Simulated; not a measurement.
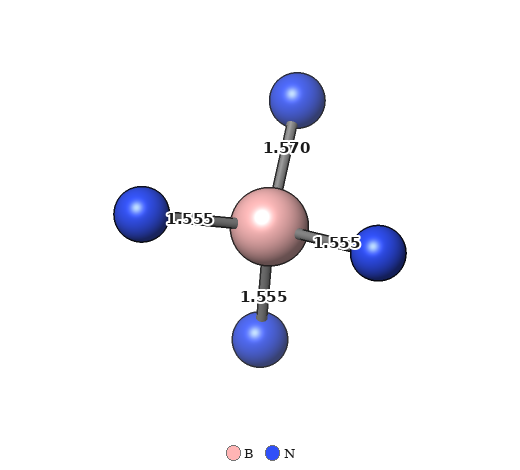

The surroundings of site B1 (at 0.667, 0.333, 0.000) in BN (P6_3mc, No. 186), with bond lengths in Å.

The cell is taken from the geometry relaxed with the program, DFT, HSE06, plane waves, PAW.

```
CELL_PARAMETERS angstrom
2.53485 0.00000 0.00000
-1.26742 2.19524 0.00000
0.00000 0.00000 4.19072
ATOMIC_POSITIONS crystal
B 0.66667 0.33333 0.00019
B 0.33333 0.66667 0.50019
N 0.66667 0.33333 0.37481
N 0.33333 0.66667 0.87481
```

Bond valence s = exp((R0 − d)/b), R0 fitted to published crystal structures with b = 0.37 Å; R0 in Å: B3+–N 1.483.

### Calculate the bond-valence sum of B1 from the bonds drawn.

3 × 0.823 + 1 × 0.790 = 3.26 v.u., against a formal valence of 3: overbonded (bonds short for this ion) by 0.26.

### And over the whole structure?

```
site              x, y, z  formal valence  bond-valence sum  difference
  B1  0.667, 0.333, 0.000              +3              3.50        0.50
  N1  0.667, 0.333, 0.375              −3              3.50        0.50
```

These sums include all anions within 5 Å. The global instability index (root mean square of the differences over all atoms) is 0.50 v.u.: above 0.2, which by the usual rule of thumb marks a strained structure, or a parameter that doesn't suit the bond.

Time and hardware: the HSE06 relaxation behind this (4 atoms in its input) took 67 s (wall time) on 2 threads (processor not recorded). The command was `dft run input.yaml --threads 2 --pin off --max-ram 2211MiB --backend cpu --events-out ev --progress --plain --runs-dir out`. The program was a development build.
